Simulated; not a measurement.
Input

```
crystal:
  lattice:
    - [4.6706711409, 2.6966132405, -4.9836450386]
    - [0.0, -5.393226481, -4.9836450386]
    - [-4.6706711409, 2.6966132405, -4.9836450386]
  atoms:
    - { symbol: Cd, position: [0.0558815908, 0.3892149242, 0.0558815908], spin: 0.2 }
    - { symbol: Al, position: [0.0558815908, 0.0558815908, 0.3892149242] }
    - { symbol: Al, position: [0.3892149242, 0.3892149242, 0.7225482575] }
    - { symbol: Al, position: [0.7225482575, 0.3892149242, 0.3892149242] }
    - { symbol: Al, position: [0.3892149242, 0.0558815908, 0.0558815908] }
    - { symbol: Al, position: [0.0558815908, 0.7225482575, 0.7225482575] }
    - { symbol: Al, position: [0.3892149242, 0.7225482575, 0.3892149242] }
    - { symbol: Al, position: [0.7225482575, 0.0558815908, 0.7225482575] }
    - { symbol: Al, position: [0.7225482575, 0.7225482575, 0.0558815908] }
    - { symbol: Al, position: [0.7781038131, 0.1114371464, 0.1114371464] }
    - { symbol: Al, position: [0.7781038131, 0.7781038131, 0.4447704797] }
    - { symbol: Al, position: [0.1114371464, 0.1114371464, 0.7781038131] }
    - { symbol: Al, position: [0.4447704797, 0.1114371464, 0.4447704797] }
    - { symbol: Al, position: [0.1114371464, 0.7781038131, 0.1114371464] }
    - { symbol: Al, position: [0.7781038131, 0.4447704797, 0.7781038131] }
    - { symbol: Al, position: [0.1114371464, 0.4447704797, 0.4447704797] }
    - { symbol: Al, position: [0.4447704797, 0.7781038131, 0.7781038131] }
    - { symbol: Al, position: [0.4447704797, 0.4447704797, 0.1114371464] }
    - { symbol: "N", position: [0.9285628536, 0.2618961869, 0.9285628536], spin: 0.2 }
    - { symbol: "N", position: [0.9285628536, 0.9285628536, 0.2618961869] }
    - { symbol: "N", position: [0.2618961869, 0.2618961869, 0.5952295203] }
    - { symbol: "N", position: [0.5952295203, 0.2618961869, 0.2618961869] }
    - { symbol: "N", position: [0.2618961869, 0.9285628536, 0.9285628536] }
    - { symbol: "N", position: [0.9285628536, 0.5952295203, 0.5952295203] }
    - { symbol: "N", position: [0.2618961869, 0.5952295203, 0.2618961869] }
    - { symbol: "N", position: [0.5952295203, 0.9285628536, 0.5952295203] }
    - { symbol: "N", position: [0.5952295203, 0.5952295203, 0.9285628536] }
    - { symbol: "N", position: [0.9841184092, 0.3174517425, 0.3174517425], spin: 0.2 }
    - { symbol: "N", position: [0.9841184092, 0.9841184092, 0.6507850758] }
    - { symbol: "N", position: [0.3174517425, 0.3174517425, 0.9841184092], spin: 0.2 }
    - { symbol: "N", position: [0.6507850758, 0.3174517425, 0.6507850758] }
    - { symbol: "N", position: [0.3174517425, 0.9841184092, 0.3174517425] }
    - { symbol: "N", position: [0.9841184092, 0.6507850758, 0.9841184092], spin: 0.2 }
    - { symbol: "N", position: [0.3174517425, 0.6507850758, 0.6507850758] }
    - { symbol: "N", position: [0.6507850758, 0.9841184092, 0.9841184092] }
    - { symbol: "N", position: [0.6507850758, 0.6507850758, 0.3174517425] }
  host:
    lattice:
      - [3.1137807606, 0.0, 0.0]
      - [-1.5568903803, 2.6966132405, 0.0]
      - [0.0, 0.0, 4.9836450386]
    atoms:
      - { symbol: Al, position: [0.6666666667, 0.3333333333, 0.4990218942] }
      - { symbol: Al, position: [0.3333333333, 0.6666666667, 0.9990218942] }
      - { symbol: "N", position: [0.6666666667, 0.3333333333, 0.8809781058] }
      - { symbol: "N", position: [0.3333333333, 0.6666666667, 0.3809781058] }
basis:
  ecutwfc: 420
  xc_grid: 2
kpoints:
  mp_grid: { grid: [2, 2, 2], shift: [0.5, 0.5, 0.5] }
hamiltonian:
  xc: pbesol
scf:
  occupations: { method: gaussian, width: 0.02 }
  lower_state_search: "off"
output:
  forces: true
  stress: false
  eigenvalues: true
  populations: true
  charged_corrections:
    defect_position: [0.05588159, 0.38921492, 0.05588159]
    epsilon: [[8.2039, 0.0, 0.0], [0.0, 8.2039, 0.0], [0.0, 0.0, 9.7608]]
  write_density: true
  write_potential: true
  elf: true
  volumetric_format: npy
magnetization:
  spin_polarized: true
relax:
  adjacent_minimum: "off"
  f_tol: 0.03
  max_steps: 40
```

Launched as:

```sh
dft run input.yaml --threads 8 --pin off --max-ram 16384MiB --backend cpu --events-out ev --progress --plain --runs-dir out
```

The fields are those of the run's last geometry, not of the input's.

Spin-polarised.

The calculation used an electronic-structure code, DFT PBEsol, scalar-relativistic, plane waves, PAW.

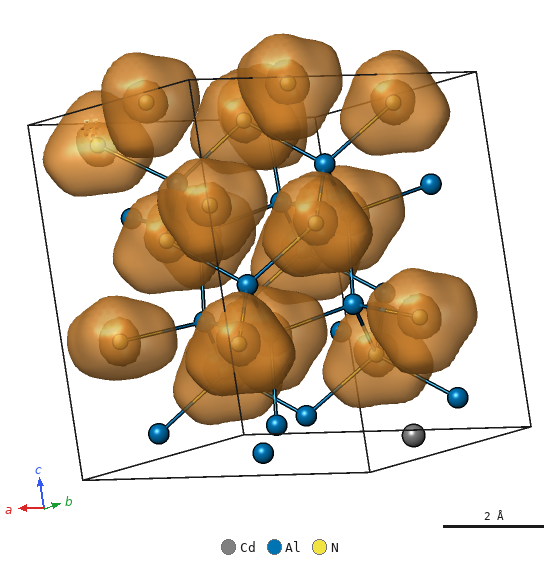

Al₁₇CdN₁₈ (cell with a defect). Isosurface of the electron localisation function at 0.7 (orange), seen at an oblique angle. Only the valence region is drawn (cores and ρ < 0.01 e/Å³ removed). Sticks mark near contacts.

In a PAW calculation such maps are meaningful between the atoms, not at the nuclei.

> What do the ELF domains correspond to?

The ELF exceeds this value in 18 regions on N in which the atom's valence shell and bonds are merged, counted in one cell of 36 atoms. Regions shared between cells count once. Profiles from the grid: Al–N (1.84 Å): the ELF peaks at about 0.90 between the atoms. Cd–N (2.13 Å): the ELF peaks at about 0.80 in the valence shell of N, 0.6 Å from its nucleus, and is about 0.15 at the midpoint (no localised pair shows between them).

Run time: the PBEsol relaxation behind this (36 atoms in its input) took 53 s on 8 threads of Arm Neoverse N1, with a peak memory of 1.2 GiB. The machine was shared, and the program was a development build.
